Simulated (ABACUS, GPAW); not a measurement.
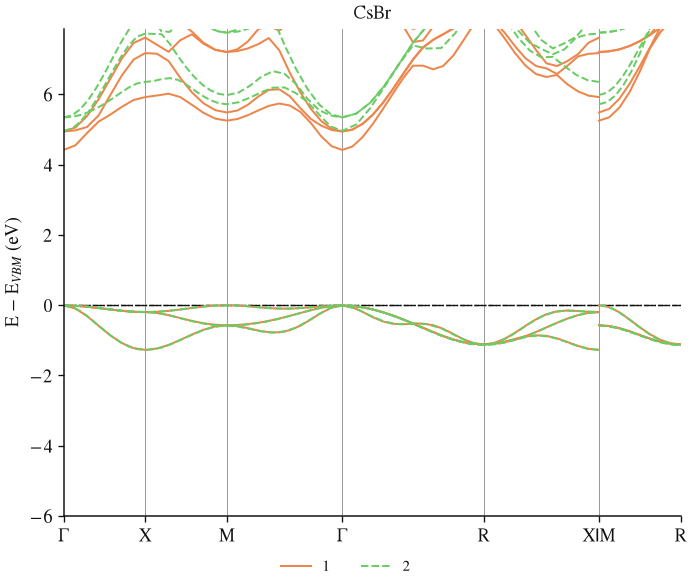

Band structures of CsCl-type CsBr, space group Pm-3m (No. 221), 2 atoms in the cell (cubic a = 4.326 Å), by two methods on the same cell. Each is counted from its own valence-band top.

Question: Which curve is which? The methods: PBE (GPAW), rSCAN (ABACUS).

Answer: 1 is PBE (GPAW); 2 is rSCAN (ABACUS). PBE (GPAW) gives a gap of 4.42 eV along the path and rSCAN (ABACUS) gives a gap of 4.96 eV along the path.

Settings. PBE (GPAW): GPAW PAW data sets (gpaw-data 1.2.1), no spin polarisation, no spin-orbit coupling, 6×6×6 k mesh, 600 eV cutoff, Fermi-Dirac smearing of 0.05 eV (GPAW). rSCAN (ABACUS): SG15 ONCV 1.2 PBE, no spin polarisation, no spin-orbit coupling, 939 eV cutoff, Fermi-Dirac smearing of 0.05 eV (ABACUS 3.10.1).

The two runs differ in program as well. Spin-orbit coupling is left out, which matters for Cs and Br. LDA, GGA and most meta-GGA functionals understate gaps. rSCAN (ABACUS): the density is read from an earlier self-consistent run, whose mesh may be coarse. rSCAN (ABACUS): the potentials were made for another functional.

Wall times with 2 atoms in the input: PBE band structure in GPAW, 40 s on one thread of Arm Neoverse V2. The hosts were shared with other jobs, which can slow a run.
